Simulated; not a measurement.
**Single-point calculation, with input and output: ZrO₂**

System: ZrO₂ (Fm-3m, 3 atoms in the cell).
Method: DFT PBEsol, scalar-relativistic, plane waves, PAW, no spin polarisation.

The structure derives from an entry of the Crystallography Open Database. Figures and captions count atoms from 1; the log counts them from 0 in places.

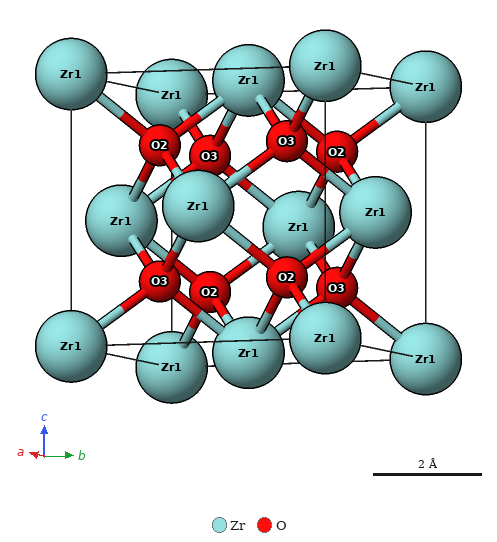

Figure 1. The input geometry (ball-and-stick view of the cell 4 times as large as that of the calculation, set on its symmetry axes, seen at an oblique angle; atoms are numbered from 1 in the order of the input).

Key numbers

```tsv
quantity	value
outcome	converged
space group (tolerance 0.01 Å)	Fm-3m (225)
electrons treated	24
free energy	−5255.6398 eV
Fermi energy	13.930 eV
gap on the k-point mesh	3.33 eV
pressure	0.00 GPa
largest force (length of the vector)	under 0.001 eV/Å
hardware	1 thread of Arm Neoverse N1, 98 GiB of memory available, shared host
wall time	3.6 s
peak memory	0.3 GiB
```

Input file
```yaml
crystal:
  lattice:
    - [0.0, 2.5320459652, 2.5320459652]
    - [2.5320459652, 0.0, 2.5320459652]
    - [2.5320459652, 2.5320459652, 0.0]
  atoms:
    - { symbol: Zr, position: [0.0, 0.0, 0.0] }
    - { symbol: O, position: [0.25, 0.25, 0.25] }
    - { symbol: O, position: [0.75, 0.75, 0.75] }
basis:
  ecutwfc: 520.0
kpoints:
  mp_grid: { grid: [8, 8, 8] }
hamiltonian:
  xc: pbesol
  pseudopotentials: { kind: paw }
scf:
  occupations: { method: gaussian, width: 0.05 }
output:
  forces: true
  stress: true
  eigenvalues: true
  write_density: true
  write_potential: true
  elf: true
  volumetric_format: npy
```

Run as:
```bash
dft run input.yaml --threads 1 --pin off --max-ram 2048MiB --backend cpu --events-out ev --progress --plain --runs-dir out
```

What the program printed
```
Engine: dft, aarch64-unknown-linux-gnu
Pseudopotentials: kind: paw
Pseudopotential: Zr, paw, valence charge 12, recommended cutoff 420 eV (normal), Zr.paw
Pseudopotential: O, paw, valence charge 6, recommended cutoff 420 eV (normal), O.paw
Functional definition: PBEsol
  exchange = pbesol_x
  correlation = pbesol_c
Crystal: 3 atoms, lattice volume = 32.467 Å³
Basis set: ecut = 520 eV, 893 PW (Γ), exchange–correlation on 54×54×54 points (8 copies of the dense FFT grid, shifted against one another)
Bands: 16, of which v1, the nominal top of the filled ones, is band 12 counted from 1 (11 counted from 0)
Symmetry: 48 space group operations
Space group: Fm-3m (ITA 225), of the structure as read, at distance tolerance 3.2e-5 Å
k-points: 29 of 512
Non-local potential: Zr, projectors of the file, l = 0: 3, l = 1: 2, l = 2: 2, l = 3: 2
Non-local potential: O, projectors of the file, l = 0: 2, l = 1: 2, l = 2: 1
PAW form: soft (Blöchl's): semilocal exchange-correlation on the pseudo side does not see the compensation charge
PAW frozen core: Zr, regenerated for the run's functional, and the local potential with it (the file was generated under x = pbe(κ = 0.804, μ = 0.2195149727645171), c = pbe(β = 0.06672455060314922))
PAW frozen core: O, regenerated for the run's functional, and the local potential with it (the file was generated under x = pbe(κ = 0.804, μ = 0.2195149727645171), c = pbe(β = 0.06672455060314922))
PAW one-centre angular grid: Zr, 590 points (default); XC on 64 Gauss nodes
PAW one-centre angular grid: O, 110 points (default); XC on 64 Gauss nodes
Initial density: superposition of atomic densities (neutral atoms: chi_scale 0, normalization atom), corrected by the library's trained network
Initial wavefunctions: pseudopotential atomic-orbital guess
Functional: x = pbesol(κ = 0.804, μ = 0.12345679012345678), c = pbesol(β = 0.046)
SCF iter   1: F=—  HF=-5255.657268 eV  |F-HF|=—  |Δ(HF+E_count)|=         —  Δρ=1.63e-2  dr2=6.95e-2  ethr=1.77e-3  ⟨swp⟩=5.6  Hψ=2220  notcnv=0
preconditioner: auto → none  [insulator: Δε(μ)=3.127 eV  Ē_g=17.228 eV  σ=0.050 eV  W_gap=1.00  n_scr=14 (ndim 8)  ℏωp=30.6 eV  f_vac=0.022  D(μ)=0.00/eV (n_scr^D=0)  ε∞_Penn≈4.1]
SCF iter   2: F=—  HF=-5255.648834 eV  |F-HF|=—  |Δ(HF+E_count)|=   8.43e-3  Δρ=1.11e-2  dr2=3.43e-2  ethr=2.89e-4  ⟨swp⟩=2.0  Hψ=1028  notcnv=0
SCF iter   3: F=—  HF=-5255.639810 eV  |F-HF|=—  |Δ(HF+E_count)|=   9.02e-3  Δρ=1.49e-3  dr2=4.41e-4  ethr=1.43e-4  ⟨swp⟩=2.0  Hψ=760  notcnv=0
SCF iter   4: F=—  HF=-5255.639768 eV  |F-HF|=—  |Δ(HF+E_count)|=   4.27e-5  Δρ=3.85e-4  dr2=1.58e-5  ethr=1.84e-6  ⟨swp⟩=2.0  Hψ=767  notcnv=0
SCF iter   5: F=—  HF=-5255.639772 eV  |F-HF|=—  |Δ(HF+E_count)|=   3.94e-6  Δρ=5.21e-5  dr2=8.87e-7  ethr=6.58e-8  ⟨swp⟩=2.6  Hψ=802  notcnv=0
SCF iter   6: F=-5255.639771 eV  HF=-5255.639771 eV  |F-HF|=4.93e-10  |Δ(HF+E_count)|=   2.09e-7  Δρ=6.49e-6  dr2=7.05e-9  ethr=4.17e-10  ⟨swp⟩=9.4  Hψ=3508  notcnv=0
SCF 1 converged in 6 iterations: F = -5255.639771 eV  dr2 = 7.05e-9
  greatest PAW one-centre occupation: 0.996 electrons in one spin orbital (limit 2), on the Zr atom at site 0 (counted from 0), in its partial waves of l = 0
```

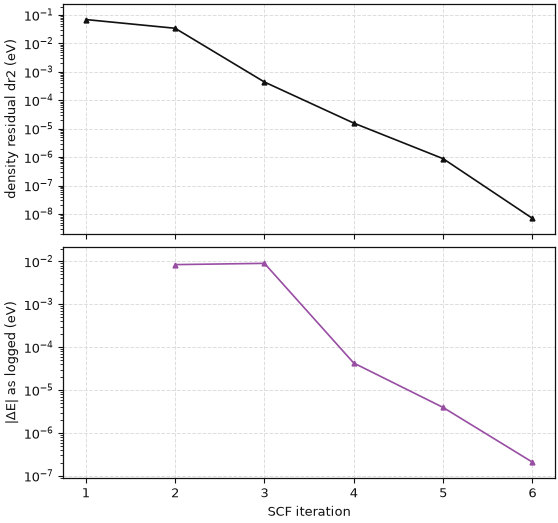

Figure 2. Convergence of the self-consistent field: density residual dr2 and size of the energy change against the SCF iteration. The residual falls at every step.

```
SCF converged after 6 iterations
Free energy (F): -5255.639771 eV
Harris-Foulkes:  -5255.639771 eV  (|F-HF|=4.93e-10)
Internal energy: -5255.639771 eV  (E = F + TS)
E sigma→0 (E₀):  -5255.639771 eV
Fermi energy:    13.930234 eV
--- Per-component energies (eV) ---
  E_band       = -57.474594
  E_kinetic    = 686.868634
  E_local      = -1126.349420  (includes V_loc(G=0)·N_el)
  E_nonlocal   = 173.739944
  E_hartree    = 370.222423
  E_xc         = -308.890045
  E_vxc        = -380.940235  (∫ρ·V_xc dr)
  E_paw        = -3203.564680  (= ΣΔE_a)
  E_vpaw       = -151.240433  (= ΣTr[D̂ρ^β])
  E_aug_tail   = 0.001733  (compensation charges beyond the density's cutoff)
  E_ewald      = -1847.904656
  E_core_change = 0.236296  (= ΣΔE_core)
  E_smearing   = -0.000000  (= −TS)
  E_closure    = -0.000000  (closes the sum)
  Σ components = -5255.639771   (vs F -5255.639771, Δ=0.00e0)
--- Forces (eV/Å), atoms counted from 1 ---
  atom   1  Zr    -0.00000000    -0.00000000    -0.00000000
  atom   2  O     -0.00000000    -0.00000000    -0.00000000
  atom   3  O     -0.00000000     0.00000000    -0.00000000
  max |Σ_I F_I| component: 4.92e-18 eV/Å
--- Stress (GPa, compression-positive) ---
        0.000409       0.000000       0.000000
        0.000000       0.000409      -0.000000
       -0.000000       0.000000       0.000409
  P = ⅓ Tr σ = 0.0004 GPa (0.004 kbar)
--- Band table (eV; the first three rows and the last of 29) ---
  k-point 0: bands = ["-35.6116", "-13.4713", "-13.4713", "-13.4713", "-5.9499", "-3.2771", "6.8921", "6.8921", "6.8921", "11.7194", "11.7194", "11.7194", "15.5945", "15.5945", "18.7495", "21.8476"]
  k-point 1: bands = ["-35.6040", "-13.5951", "-13.4827", "-13.4827", "-5.7178", "-3.4430", "7.0467", "7.0467", "7.3285", "11.3422", "11.4273", "11.4273", "15.8981", "15.8981", "19.2271", "21.2954"]
  k-point 2: bands = ["-35.5856", "-13.8718", "-13.5100", "-13.5100", "-5.2250", "-3.7320", "7.4244", "7.4244", "8.3489", "10.5957", "10.9238", "10.9238", "16.3308", "16.3308", "19.1002", "21.1620"]
  k-point 28: bands = ["-35.5421", "-13.9863", "-13.9863", "-13.6679", "-4.1033", "-4.1033", "7.3854", "7.4842", "9.8367", "9.8367", "10.8570", "12.0579", "16.7143", "16.8758", "18.6800", "18.6800"]
```

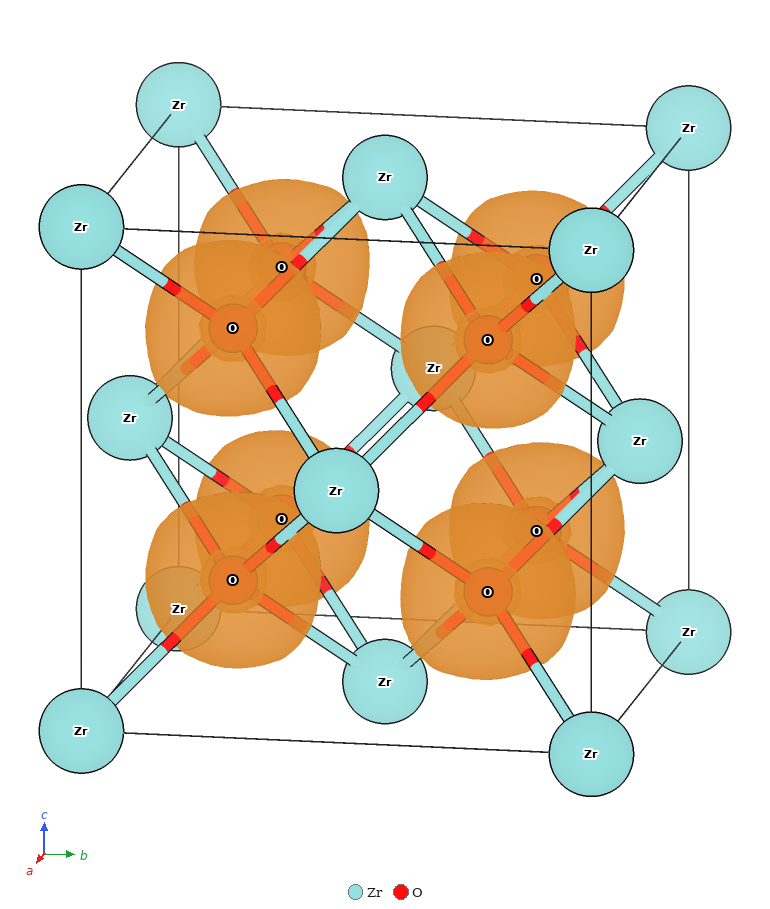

Figure 3. Isosurface of the electron localisation function at 0.65 (orange), seen slightly off an axis. Core shells and regions of very low density are left out. Sticks mark near contacts. The outline is the cell set on symmetry axes. Along the contacts the grid gives the following. Zr–O (2.19 Å): the ELF peaks at about 0.85 in the valence shell of O, 0.6 Å from its nucleus, and drops to about 0.20 between the two atoms. The fields are those of the smooth PAW valence density.

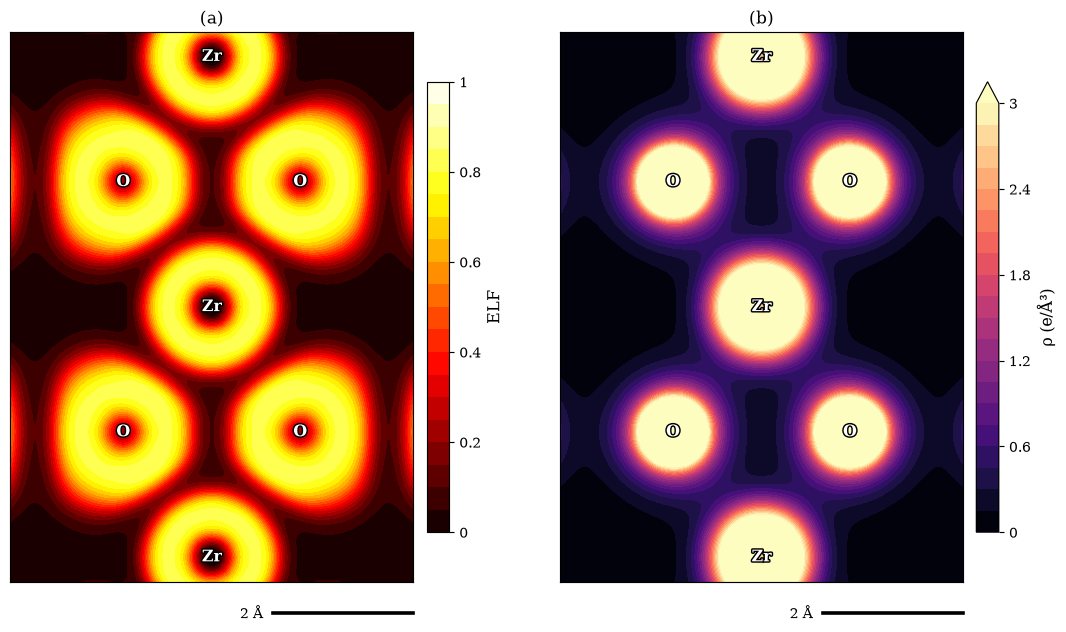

Figure 4. (a) electron localisation function; (b) valence pseudo-density on the (110) plane of the conventional cell. Zr–O (2.19 Å): ρ is about 0.54 e/Å³ halfway; the ELF peaks at about 0.85 in the valence shell of O, 0.6 Å from its nucleus, and drops to about 0.20 between the two atoms. Away from the nuclei the density in this plane falls to 0.02 e/Å³ at its lowest. The strong features right at Zr lie inside the PAW spheres (semicore, d or f shells) and say nothing about bonding.
